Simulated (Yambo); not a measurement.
System: rocksalt RbH, space group Fm-3m (No. 225), 2 atoms in the primitive cell; cubic a = 6.037 Å. Starting point: LDA, PseudoDojo 0.4.1 SR LDA standard, no spin polarisation, no spin-orbit coupling, 6×6×6 k mesh, 1007 eV cutoff, fixed occupations (Yambo). Many-body step: HF with cutoff of exchange and Vxc 74 Ry.

In LDA the smallest gap over these k points is 2.54 eV, with direct gaps of 2.54 eV at L, 5.00 eV at X and 8.54 eV at Γ.

Question: What does HF give?

Answer: Over the k points that were corrected, the smallest gap goes from 2.54 eV in LDA (direct at L) to 9.94 eV in HF (direct at L), a change of +7.40 eV (+292 %). Counted from the valence top, the lowest empty level moves by +7.40 eV at L, +8.02 eV at X and +7.90 eV at Γ; over the 16 points that were corrected the shifts run from +7.39 to +8.02 eV: a spread of 0.63 eV on a mean of 7.66 eV, so one scissor shift doesn't describe this level. Only two empty levels a point were corrected, so a higher one could drop under them. The top filled level also moves against the valence top, by −0.35 eV at Γ. Down to 2.0 eV under the top, the filled levels drop by about 0.15 eV more for each eV of depth, so the valence band is stretched by about 15 %.

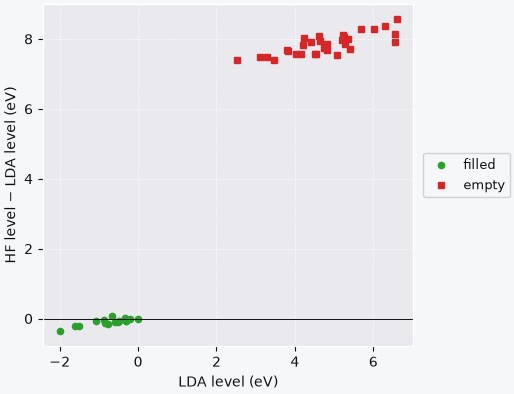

Change of each level from LDA to HF against its LDA energy, both sets counted from their own valence top.

| k point | LDA direct gap (eV) | HF direct gap (eV) |
| --- | --- | --- |
| L | 2.54 | 9.94 |
| X | 5.00 | 13.16 |
| Γ | 8.54 | 16.79 |

Hartree-Fock has no screening and overstates gaps by far.

Timing: the Yambo run behind this (2 atoms in its input) took 18 s of wall time on one thread of Arm Neoverse V1. The host was shared, so the time is rough. The ground-state run before it isn't counted.
